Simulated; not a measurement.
## Energy of Al2Cu along a strain of the cell

System: Al2Cu (I4/mmm, 3 atoms in the cell).
Method: DFT PBEsol, scalar-relativistic, plane waves, PAW, no spin polarisation.

The 5 runs differ only in the geometry, by a strain of the cell at fixed fractional positions. Against run 3, the strain is εzz = η. The structure derives from a Materials Project entry.

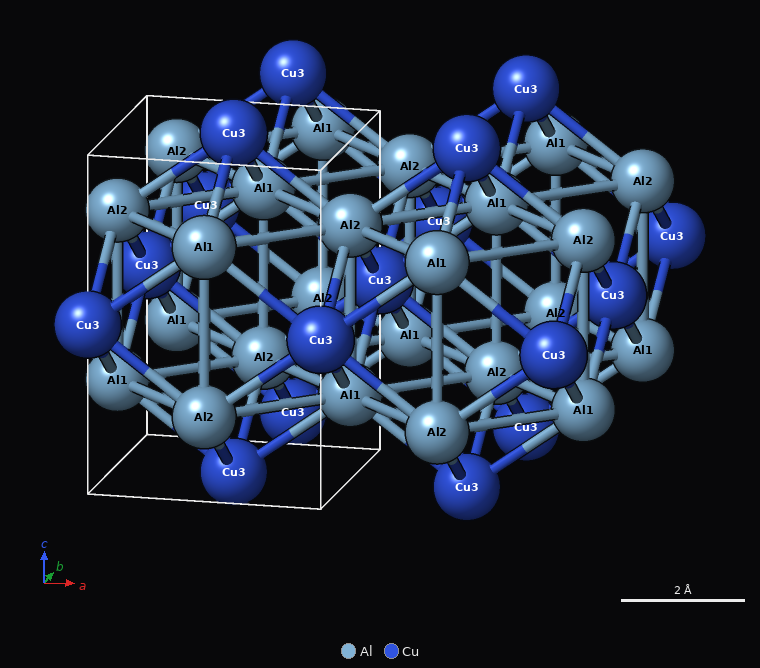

Figure 1. The structure of run 3 (ball-and-stick view of the cell 2 times as large as that of the calculation, set on its symmetry axes, repeated 2 × 2 × 1, seen slightly off an axis; atoms are numbered from 1 in the order of the input). An atom can appear more than once, as a periodic image.

**Input of run 3**
```yaml
crystal:
  lattice:
    - [-1.9638926004, 1.9638926004, 2.8630136658]
    - [1.9638926004, -1.9638926004, 2.8630136658]
    - [1.9638926004, 1.9638926004, -2.8630136658]
  atoms:
    - { symbol: Al, position: [0.75, 0.25, 0.5] }
    - { symbol: Al, position: [0.25, 0.75, 0.5] }
    - { symbol: Cu, position: [0.5, 0.5, 0.0] }
basis:
  ecutwfc: 420
kpoints:
  mp_grid: { grid: [16, 16, 16] }
hamiltonian:
  xc: pbesol
scf:
  occupations: { method: gaussian, width: 0.15 }
output:
  forces: true
  stress: true
  eigenvalues: true
```

Command:
```bash
dft run input.yaml --threads 2 --pin off --max-ram 5120MiB --backend cpu --events-out ev --progress --plain --runs-dir out
```

Run 2 differs from it as follows:
```diff
-    - [-1.9638926004, 1.9638926004, 2.8630136658]
-    - [1.9638926004, -1.9638926004, 2.8630136658]
-    - [1.9638926004, 1.9638926004, -2.8630136658]
+    - [-1.9638926004, 1.9638926004, 2.8200684608]
+    - [1.9638926004, -1.9638926004, 2.8200684608]
+    - [1.9638926004, 1.9638926004, -2.8200684608]
```

**Results, with one run withheld**

```tsv
run	strain parameter η (%)	free energy per atom, from the lowest run given (meV)	pressure (GPa)
1	−3.0000	28.99	11.70
2	−1.5000	?	?
3	0.0000	6.23	7.36
4	1.5000	1.25	5.45
5	3.0000	0.00	3.69
```

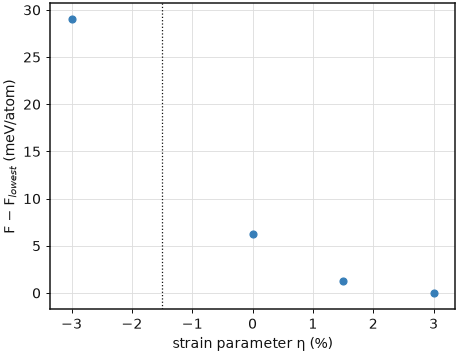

Figure 2. Free energy per atom of the runs given; the dotted line marks run 2.

Estimate the energy of run 2 from the others.

A quadratic polynomial in the coordinate, fitted to the 4 runs given, misses them by at most 0.12 meV per atom. With x = η − 0.3750, it reads F = 4.6376 − 4.1393 x + 0.9102 x² (meV per atom). At run 2 it gives 15.60 meV per atom, and the run itself gives 15.32. The fit has its minimum at η = 2.6488 %.

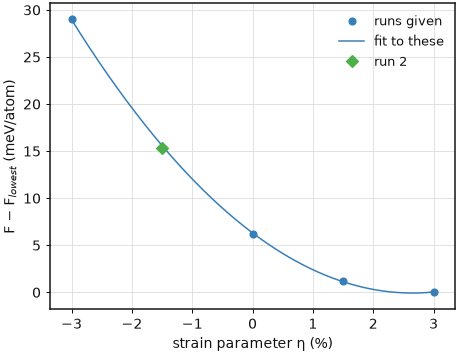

Figure 3. The fit and the withheld run.

**Output, shortened to warnings, some set-up lines, iterations and results (run 2)**
```
Basis set: ecut = 420 eV, 869 PW (Γ), exchange–correlation on 54×54×54 points (8 copies of the dense FFT grid, shifted against one another)
Symmetry: 16 space group operations
k-points: 349 of 4096
Initial density: superposition of atomic densities (neutral atoms: chi_scale 0, normalization atom), corrected by the library's trained network
[...]
SCF iter   1: F=—  HF=-7638.327839 eV  |F-HF|=—  |Δ(HF+E_count)|=         —  Δρ=1.01e-2  dr2=2.34e-2  ethr=1.77e-3  ⟨swp⟩=5.1  Hψ=29667  notcnv=0
SCF iter   2: F=—  HF=-7638.323421 eV  |F-HF|=—  |Δ(HF+E_count)|=   4.42e-3  Δρ=1.29e-3  dr2=6.64e-4  ethr=9.38e-5  ⟨swp⟩=2.1  Hψ=11722  notcnv=0  defer=1
SCF iter   3: F=—  HF=-7638.323215 eV  |F-HF|=—  |Δ(HF+E_count)|=   2.05e-4  Δρ=1.19e-3  dr2=4.52e-4  ethr=2.65e-6  ⟨swp⟩=2.0  Hψ=8058  notcnv=0  defer=1
SCF iter   4: F=—  HF=-7638.323215 eV  |F-HF|=—  |Δ(HF+E_count)|=   4.99e-7  Δρ=3.42e-4  dr2=6.34e-5  ethr=1.81e-6  ⟨swp⟩=1.0  Hψ=5879  notcnv=0  defer=1
SCF iter   5: F=—  HF=-7638.323239 eV  |F-HF|=—  |Δ(HF+E_count)|=   2.42e-5  Δρ=7.32e-5  dr2=3.20e-6  ethr=2.54e-7  ⟨swp⟩=1.0  Hψ=5896  notcnv=0  defer=1
SCF iter   6: F=—  HF=-7638.323239 eV  |F-HF|=—  |Δ(HF+E_count)|=   2.47e-7  Δρ=3.06e-5  dr2=5.91e-7  ethr=1.28e-8  ⟨swp⟩=2.0  Hψ=8781  notcnv=0  defer=1
SCF iter   7: F=-7638.323239 eV  HF=-7638.323239 eV  |F-HF|=3.85e-8  |Δ(HF+E_count)|=   1.49e-7  Δρ=6.27e-6  dr2=2.23e-8  ethr=4.00e-10  ⟨swp⟩=2.8  Hψ=21947  notcnv=0
SCF 1 converged in 7 iterations: F = -7638.323239 eV  dr2 = 2.23e-8
SCF converged after 7 iterations
Free energy (F): -7638.323239 eV
Harris-Foulkes:  -7638.323239 eV  (|F-HF|=3.85e-8)
Internal energy: -7638.314192 eV  (E = F + TS)
E sigma→0 (E₀):  -7638.318715 eV
Entropy (-TS):   -0.009047 eV (-3.016 meV/atom)
Fermi energy:    10.339117 eV
--- Per-component energies (eV) ---
  E_band       = -472.705732
  E_kinetic    = 350.462836
  E_local      = -5776.161229  (includes V_loc(G=0)·N_el)
  E_nonlocal   = 403.435723
  E_hartree    = 2585.187103
  E_xc         = -171.147903
  E_vxc        = -178.085412  (∫ρ·V_xc dr)
  E_paw        = -2528.343063  (= ΣΔE_a)
  E_vpaw       = -442.745038  (= ΣTr[D̂ρ^β])
  E_aug_tail   = 0.000255  (compensation charges beyond the density's cutoff)
  E_ewald      = -2501.992394
  E_core_change = 0.244480  (= ΣΔE_core)
  E_smearing   = -0.009047  (= −TS)
  E_closure    = -0.000000  (closes the sum)
  Σ components = -7638.323239   (vs F -7638.323239, Δ=0.00e0)
--- Forces (eV/Å), atoms counted from 1 ---
  atom   1  Al     0.00000000     0.00000000     0.00000000
  atom   2  Al     0.00000000     0.00000000     0.00000000
  atom   3  Cu    -0.00000000    -0.00000000     0.00000000
  max |Σ_I F_I| component: 3.47e-18 eV/Å
--- Stress (GPa, compression-positive) ---
       10.058639      -0.000000       0.000000
       -0.000000      10.058639      -0.000000
        0.000000       0.000000       8.190636
  P = ⅓ Tr σ = 9.4360 GPa (94.360 kbar)
```

Cost: 5 timed runs behind this (PBEsol single point; inputs of 3 atoms) took 5 to 5.5 s of wall time each (median 5.4 s), on 2 threads of Arm Neoverse V2. The hosts were shared with other jobs. The program was a development build.
